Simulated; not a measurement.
# Calculations on ZrS2 and related structures

## 1. Relaxation

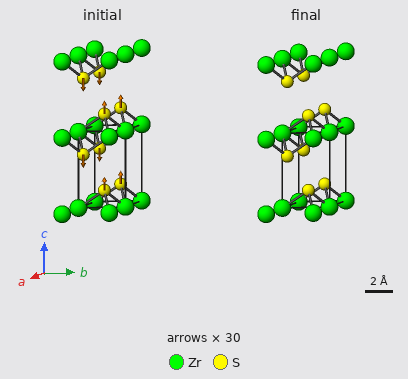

The structure of a crystal of ZrS₂ (set up in P-3m1) before (left) and after (right) a relaxation, at one scale. The orange arrows give the displacements (the part carried along by the change of the cell is left out), 30 times their true length.

A ball-and-stick model of the cell of the calculation, repeated 2 × 1 × 2 with one cell outlined, seen slightly off an axis.

Level of theory: DFT PBE+D3(BJ), scalar-relativistic, plane waves, PAW. (plane-wave cutoff 420 eV; k-point mesh 12 × 12 × 6; occupations gaussian; smearing width 0.02 eV; no spin polarisation; cell and atoms relaxed; force threshold 0.005 eV/Å; at most 80 steps)

What changed between the two?

The largest moves relative to the cell, 0.035 Å, are those of S atoms. Zr stays in place. Cell: a = b 3.630 → 3.635 Å (+0.1 %), c 5.850 → 5.723 Å (−2.2 %). Volume −1.9 %. Near-neighbour distances that change, for instance: S–Zr 2.553 → 2.557 Å. The space group stays P-3m1 (No. 164). Over 3 accepted moves (4 points after the start) the energy falls by 1.7 meV per atom. Largest force component: 0.11 eV/Å at the start, 0.0026 eV/Å at the end. The pressure goes from 0.27 to −0.03 GPa. The SCF was repeated once at an unchanged geometry on a basis and grid sized afresh for the cell, which shifted the energy by less than 0.05 meV per atom at most.

## 2. Relaxation

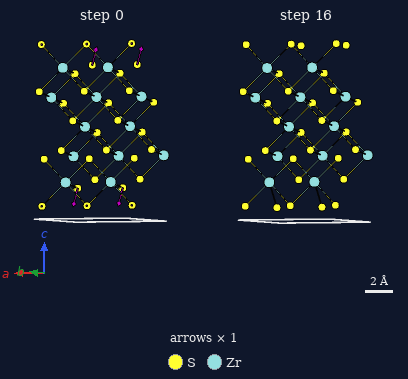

The structure of a slab of composition Zr$_{5}$S$_{12}$ (cut from the P-3m1 phase) before (left) and after (right) a relaxation, at one scale. The purple arrows give the displacements, at their true length.

A ball-and-stick model of the 2 × 1 repeat of the cell, outlined in the plane, without the vacuum (origin shifted), seen from a free direction.

Case: (1 0 2) slab, atoms relaxed. The slab is the (1 0 2) face of ZrS2.

These are results of an electronic-structure code, DFT PBEsol, scalar-relativistic, plane waves, PAW, not measurements. Settings: plane-wave cutoff 420 eV; k-point mesh 7 × 3 × 1; occupations gaussian; smearing width 0.05 eV; no spin polarisation; dipole correction; atoms relaxed in a fixed cell; force threshold 0.02 eV/Å; at most 60 steps.

**What changed between the two?**

The largest moves, 1.79 Å, are those of S atoms. Largest moves by element: S 1.79 Å, Zr 0.05 Å. The lattice vectors keep their values. Some distances before and after: S–S 3.582 → 2.623 Å, S–Zr 2.549 → 2.431 Å, S–Zr 2.549 → 2.565 Å, S–Zr 2.549 → 2.544 Å. Bond angles that change, for instance: S–Zr–S 180.0° → 138.1°, S–Zr–S 90.7° → 117.2°, S–Zr–S 89.3° → 63.3°. Over 15 accepted moves (16 points after the start) the energy falls by 1.272 eV per cell of the calculation. The largest force component goes from 0.94 to 0.0074 eV/Å. The line search rejected the trial step at point 12 of the run, counted from 0. Cost: 3.5 min on 2 threads of AMD EPYC 9R45 96-Core Processor (Zen 5), on a shared host, peak memory 1.5 GiB.

## 3. A change

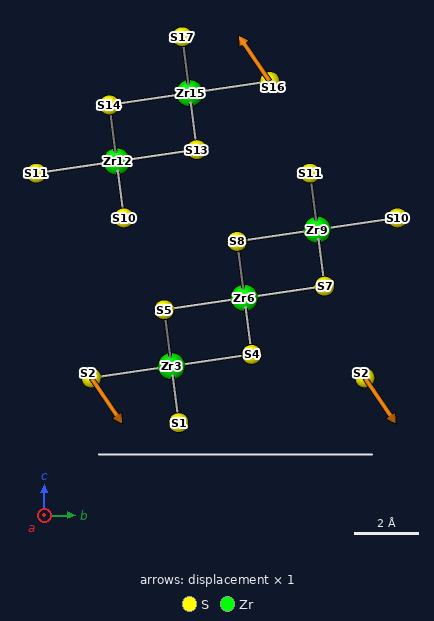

A (1 0 2) slab of ZrS$_{2}$ as cut from the relaxed bulk. The orange arrows show how the atoms are displaced, at true length. The picture is a ball-and-stick view of the 2 × 1 repeat of the cell, outlined in the plane, without the vacuum, seen along the a axis.

Computed with DFT PBEsol, scalar-relativistic, plane waves, PAW. Set-up: plane-wave cutoff 420 eV; occupations gaussian; no spin polarisation. The k-mesh is chosen for each cell (12×12×6, 7×3×1). Smearing widths differ between the runs.

### What was done to the structure, and with what result?

The atoms of the slab are relaxed at the bulk's in-plane cell. The slab isn't stoichiometric; relaxing it gains 0.328 J/m². The top spacing, between the S and S planes, goes from 1.41 to -0.07 Å (−105.3 %), the bottom one (S to S) from 1.41 to -0.07 Å (−105.3 %). The cell doesn't change. The largest moves relative to the layer's centre, 1.79 Å, are those of S2 and S16. S2 goes at 34° to the normal (−c side). Largest moves by element: S 1.79 Å, Zr 0.05 Å. Among the bonded contacts that change: S–Zr 2.549 → 2.431 to 2.565 Å.

Limits of the set-up: without a dispersion correction the spacing of layers or molecules that only dispersion holds together is unreliable.
